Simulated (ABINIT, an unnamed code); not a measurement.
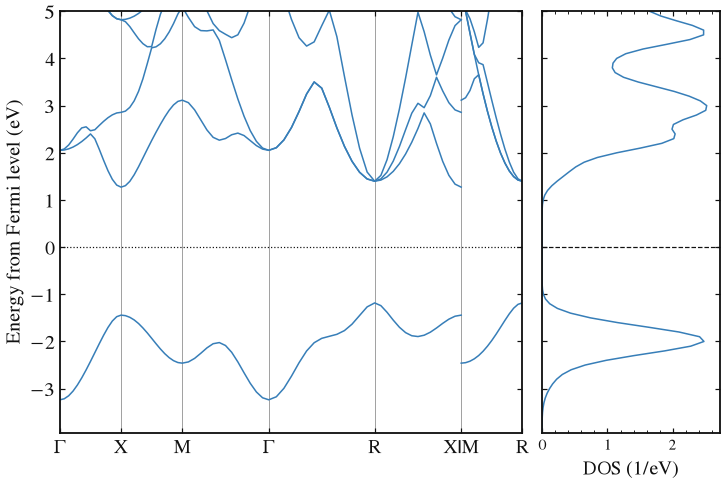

Band structure and density of states. Energies are counted from the Fermi level. The DOS curve is built from the levels of the k mesh with Gaussians 0.55 eV wide, which also blur the band edges; ripples of that width can come from the mesh.

**Which system does the plot belong to?**
A. rocksalt BaS, space group Fm-3m (No. 225), 2 atoms in the primitive cell (cubic a = 6.388 Å); r2SCAN
B. CaMn2As2, space group P-3m1, 5 atoms in the cell (a = 4.000 Å, c = 6.996 Å (hexagonal axes)); LDA+SOC
C. zincblende GaN, space group F-43m, 2 atoms in the primitive cell, relaxed with r2SCAN (cubic a = 4.498 Å); PBE
D. CsCl-type CsH, space group Pm-3m, 2 atoms in the cell (cubic a = 3.818 Å); PBEsol

D. A semiconductor. The gap along this path is 2.45 eV and indirect, from the valence-band top at R to the conduction-band bottom at X; the smallest direct gap is 2.58 eV, at R. The top valence level at R is a single band, not degenerate (spin aside). The top valence band spans 2.1 eV and the lowest conduction band 2.4 eV. A simple cubic lattice: the path Γ–X–M–Γ–R–X|M–R runs through the special points of its Brillouin zone.

unnamed code; PBEsol, unnamed-code PAW, no spin polarisation, no spin-orbit coupling, 7×7×7 k mesh, 420 eV cutoff.

Spin-orbit coupling is left out, which matters for Cs. The PAW data sets were made with another functional. LDA, GGA and most meta-GGA functionals understate gaps. The usual form of CsH is rocksalt.

Wall times: PBEsol band structure in the unnamed code (2 atoms), 1.2 s on 2 threads; PBE band structure in the unnamed code (2 atoms), 1.6 s on 2 threads; LDA band structure with spin-orbit coupling in the unnamed code (5 atoms), 65 s on 2 threads. They ran on various AMD EPYC and Arm Neoverse processors. The hosts were shared with other jobs. The unnamed code was a development build.
